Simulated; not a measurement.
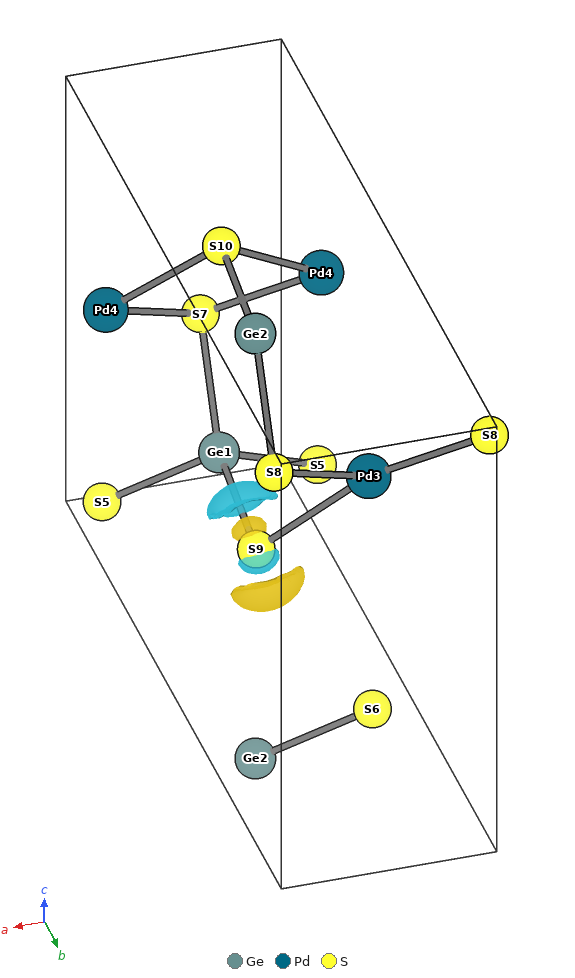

GePdS₃: one atom of the 10-atom cell (and its periodic copies) was moved a little. Density after less density before, yellow at +0.2 and cyan at −0.2 e/Å³, seen along [111]; cell a = 3.47 Å, b = 7.58 Å, c = 9.32 Å, α = 106.74°, β = 90.00°, γ = 103.23°. The lobes lie largely inside the PAW sphere, where the density is a smoothed one.

Space group C2/m. The cell comes from a database of computed structures, not from a measurement.

Level of theory: DFT r2SCAN, scalar-relativistic, plane waves, PAW.

> Find the displaced atom and its direction.

S9 moved towards the yellow lobe, downwards in the picture. In the run the shift was 0.15 Å roughly along [0 2 −1] in the axes of the cell drawn.

> How much does the computed force on the atom change?

The force on it changes by 1.25 eV/Å along the move, against it: a stiffness of about 8.3 eV/Å² for this sublattice shift.

Run times: 7.1 min (moved atom) and 4 min (base cell), on 2 threads of Arm Neoverse N1 (shared host).
